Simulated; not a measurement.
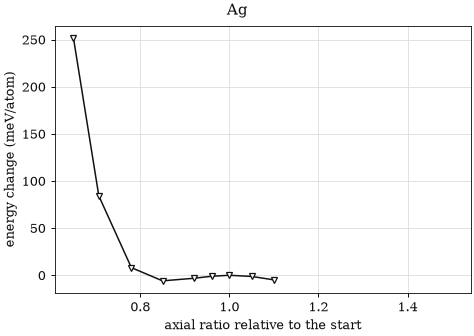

The figure shows the energy change against relative axial ratio for Ag, space group Im-3m (No. 229).

Structure:
```yaml
crystal:
  lattice:
    - [-1.65565, 1.65565, 1.65565]
    - [1.65565, -1.65565, 1.65565]
    - [1.65565, 1.65565, -1.65565]
  atoms:
    - { symbol: Ag, position: [0.00000, 0.00000, 0.00000] }
```

Calculation: deformation of a crystal at fixed volume, lengths along the axis scaled against those across it, fractional coordinates fixed, by plane-wave density functional theory with PAW datasets, free energies less that of the undisturbed cell; scalar-relativistic. Level: LDA, no spin polarisation.

- wave cutoff: 420 eV
- k mesh: 22×22×22
- occupations: Gaussian
- smearing width: 0.15 eV
- k shift: (0, 0, 0) (mesh steps)
- start: as given
- path: tetragonal
- axis direction: (0, 0, 1) (Cartesian unit vector)

The points at relative axial ratio 1.200, 1.300, 1.414 and 1.500 are left out of the plot. What values does the calculation give there?

```csv
axial ratio relative to the start,energy change (meV/atom)
1.200,-15
1.300,-26
1.414,-32
1.500,-28
```

Keep in mind: reference crystal is not relaxed.

Run times: 12 of the runs behind this (LDA single point) took 4 to 11 s of wall time each (median 7.8 s), on one thread of AMD EPYC 7R43 (Zen 3). Launch command: `dft run input.yaml --threads 1 --pin off --max-ram 2560MiB --backend cpu --events-out ev --progress --plain --runs-dir out`. The hosts were shared with other jobs. The program was a development build.
